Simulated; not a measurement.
# A series of single points on Rh

System: Rh (R-3m, 1 atom in the cell).
Method: DFT, PBE, all-electron PAW with datasets made for the crystal, scalar-relativistic, no spin polarisation.

The 6 runs differ only in the geometry, by a strain of the cell at fixed fractional positions. Against run 4, the strain is εxx = −0.01 η, εxy = η, εxz = η, εyy = −0.01 η, εyz = η and εzz = −0.01 η. The structure derives from an entry of the Crystallography Open Database.

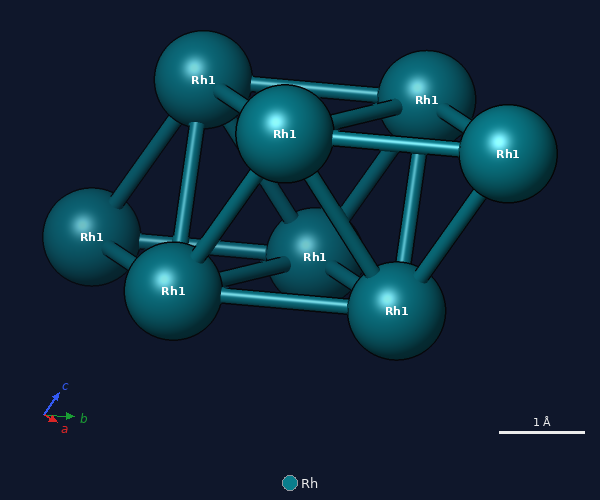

Figure 1. The structure of run 4 (ball-and-stick view of the reduced cell, seen at an oblique angle; atoms are numbered from 1 in the order of the input).

**Input of run 4**
```yaml
crystal:
  lattice:
    - [0.0190155, 1.91105775, 1.91105775]
    - [1.91105775, 0.0190155, 1.91105775]
    - [1.91105775, 1.91105775, 0.0190155]
  atoms:
    - { symbol: Rh, position: [0.0, 0.0, 0.0] }
kpoints:
  mp_grid: { grid: [16, 16, 16] }
scf:
  occupations: { method: fermi_dirac, width: 0.08 }
hamiltonian:
  xc: pbe
  pseudopotentials: { kind: all_electron, datasets: crystal }
output:
  forces: true
  stress: true
  eigenvalues: true
  efg: { contact_densities: true }
```

Command:
```bash
dft run input.yaml --threads 1 --pin off --max-ram 3072MiB --backend cpu --events-out ev --progress --plain --runs-dir out
```

Run 2 differs from it as follows:
```diff
-    - [0.0190155, 1.91105775, 1.91105775]
-    - [1.91105775, 0.0190155, 1.91105775]
-    - [1.91105775, 1.91105775, 0.0190155]
+    - [-0.038031, 1.8825345, 1.8825345]
+    - [1.8825345, -0.038031, 1.8825345]
+    - [1.8825345, 1.8825345, -0.038031]
```

**Results, with one run withheld**

| run | strain parameter η (%) | free energy per atom, from the lowest run given (meV) | pressure (GPa) |
| --- | --- | --- | --- |
| 1 | −1.9901 | 21.45 | 6.95 |
| 2 | −1.4926 | ? | ? |
| 3 | −0.9951 | 0.04 | 6.09 |
| 4 | 0.0000 | 0.00 | 6.09 |
| 5 | 0.4975 | 7.70 | 6.40 |
| 6 | 0.9951 | 20.44 | 6.94 |

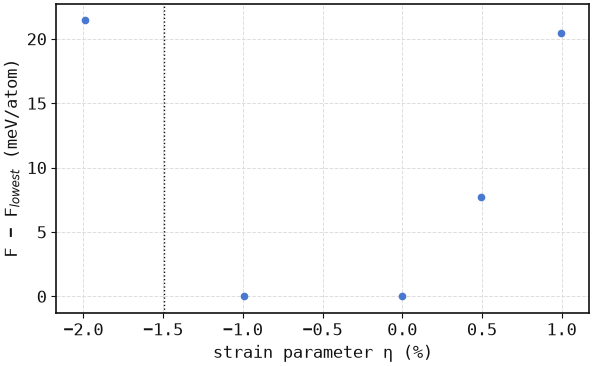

Figure 2. Free energy per atom of the runs given; the dotted line marks run 2.

Estimate the energy of run 2 from the others.

A cubic polynomial in the coordinate, fitted to the 5 runs given, misses them by at most 0.01 meV per atom. With x = η + 0.2985, it reads F = −2.1832 + 4.1765 x + 10.479 x² − 0.14687 x³ (meV per atom). At run 2 it gives 8.02 meV per atom, and the run itself gives 8.03. The fit has its minimum at η = −0.4970 %.

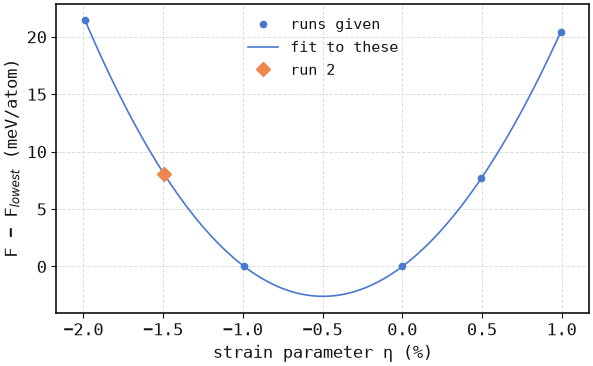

Figure 3. The fit and the withheld run.

**Output, shortened to warnings, some set-up lines, iterations and results (run 2)**
```
Basis set: ecut = 300 eV, 169 PW (Γ), exchange–correlation on 32×32×32 points (8 copies of the dense FFT grid, shifted against one another)
Symmetry: 12 space group operations
k-points: 417 of 4096
Initial density: superposition of atomic densities (neutral atoms: chi_scale 0, normalization atom)
[...]
SCF iter   1: F=—  HF=-130187.872214 eV  |F-HF|=—  |Δ(HF+E_count)|=         —  Δρ=1.31e-1  dr2=2.18e0  ethr=2.35e-2  ⟨swp⟩=2.0  Hψ=22663  notcnv=0
SCF iter   2: F=—  HF=-130187.334053 eV  |F-HF|=—  |Δ(HF+E_count)|=   5.38e-1  Δρ=1.82e-2  dr2=2.72e-2  ethr=2.97e-4  ⟨swp⟩=2.3  Hψ=15633  notcnv=0  defer=19
SCF iter   3: F=—  HF=-130187.301911 eV  |F-HF|=—  |Δ(HF+E_count)|=   3.21e-2  Δρ=8.22e-3  dr2=6.78e-3  ethr=2.97e-4  ⟨swp⟩=3.0  Hψ=10074  notcnv=0
SCF iter   4: F=—  HF=-130187.296732 eV  |F-HF|=—  |Δ(HF+E_count)|=   5.18e-3  Δρ=2.34e-3  dr2=4.56e-4  ethr=7.53e-5  ⟨swp⟩=2.0  Hψ=8853  notcnv=0  defer=4
SCF iter   5: F=—  HF=-130187.296614 eV  |F-HF|=—  |Δ(HF+E_count)|=   1.17e-4  Δρ=4.13e-4  dr2=1.28e-5  ethr=5.06e-6  ⟨swp⟩=2.0  Hψ=5951  notcnv=0  defer=1
SCF iter   6: F=—  HF=-130187.296598 eV  |F-HF|=—  |Δ(HF+E_count)|=   1.65e-5  Δρ=7.65e-5  dr2=3.68e-7  ethr=1.42e-7  ⟨swp⟩=2.0  Hψ=8843  notcnv=0  defer=1
SCF iter   7: F=—  HF=-130187.296597 eV  |F-HF|=—  |Δ(HF+E_count)|=   3.67e-7  Δρ=1.52e-5  dr2=1.43e-8  ethr=4.08e-9  ⟨swp⟩=2.4  Hψ=6143  notcnv=0
SCF iter   8: F=-130187.296597 eV  HF=-130187.296597 eV  |F-HF|=5.82e-11  |Δ(HF+E_count)|=   3.48e-9  Δρ=8.83e-7  dr2=7.74e-11  ethr=1.59e-10  ⟨swp⟩=2.5  Hψ=6236  notcnv=0
SCF 1 converged in 8 iterations: F = -130187.296603 eV  dr2 = 7.74e-11
  Residual-converged pass: ⟨swp⟩=3.0  Hψ=6869  notcnv=0  max |occ|·‖R‖ = 3.7e-6 eV (tolerance 3.7e-6 eV)  dr2=6.86e-11  dr2_onsite=3.81e-10  max |Δocc| = 1.4e-9
SCF converged after 8 iterations
Free energy (F): -130187.296603 eV
Harris-Foulkes:  -130187.296603 eV  (|F-HF|=5.82e-11)
Internal energy: -130187.266747 eV  (E = F + TS)
E sigma→0 (E₀):  -130187.281675 eV
Entropy (-TS):   -0.029856 eV (-29.856 meV/atom)
Past the cutoff: the bands carry plane waves up to 1.75 times it, of which those up to 1.5 times it add -0.000272 eV an atom, each by itself; the spheres take 0.000218 eV an atom off the energy for waves past 1.75 times it
By the cutoff:   a pressure is off by up to 0.008 GPa (1.2 times the spheres' own share and the shells' term, over an atom's volume, and 0.004 GPa: a bound that held against runs at twice the plane waves)
Past the cutoffs: a stress includes 0.0058 GPa for waves and charges beyond them, in addition to the slope of what the spheres take
In the spheres:  the bands' charges fall short by 3.9e-7 e at most (sound up to 1e-3), those of shells solved beside the bands by 3.2e-7 e (sound up to 5e-4)
Fermi energy:    24.574670 eV
--- Per-component energies (eV) ---
  E_band       = 192.878911
  E_kinetic    = 154.960617
  E_local      = -970.853057  (includes V_loc(G=0)·N_el)
  E_nonlocal   = 156.241133
  E_hartree    = 558.769884
  E_xc         = -84.984070
  E_vxc        = -91.616082  (∫ρ·V_xc dr)
  E_paw        = -131555.556069  (= ΣΔE_a)
  E_vpaw       = -4235.964403  (= ΣTr[D̂ρ^β])
  E_ewald      = -2508.415762
  E_smearing   = -0.029856  (= −TS)
  E_closure    = 4062.570578  (closes the sum)
  Σ components = -130187.296603   (vs F -130187.296603, Δ=-1.46e-11)
  The terms above E_closure are by the made datasets' own strengths, without shells solved beside the bands.
--- Forces (eV/Å), atoms counted from 1 ---
  atom   1  Rh     0.00000000     0.00000000     0.00000000
  max |Σ_I F_I| component: 0.00e0 eV/Å
--- Stress (GPa, compression-positive) ---
        6.410491       4.049133       4.049133
        4.049133       6.410491       4.049133
        4.049133       4.049133       6.410491
  P = ⅓ Tr σ = 6.4105 GPa (64.105 kbar)
  It holds what live shells' own plane waves past their cutoff add
--- PAW observables at the nuclei: V_zz in 10²¹ V/m², potentials from the cell's mean, atoms counted from 1 ---
  atom   1  Rh V_zz =    -0.043145   η = 0.0000   by run symmetry: allowed
            electrostatic potential = -7029.762348 V   contact ρ = 789919.377581 e/Å³
```

The program warns: the field gradients leave out spin–orbit coupling.

Time and hardware: 6 timed runs behind this took 18 to 20 s of wall time each (median 20 s), on one thread of Arm Neoverse V1. The hosts were shared, and the program was a development build.
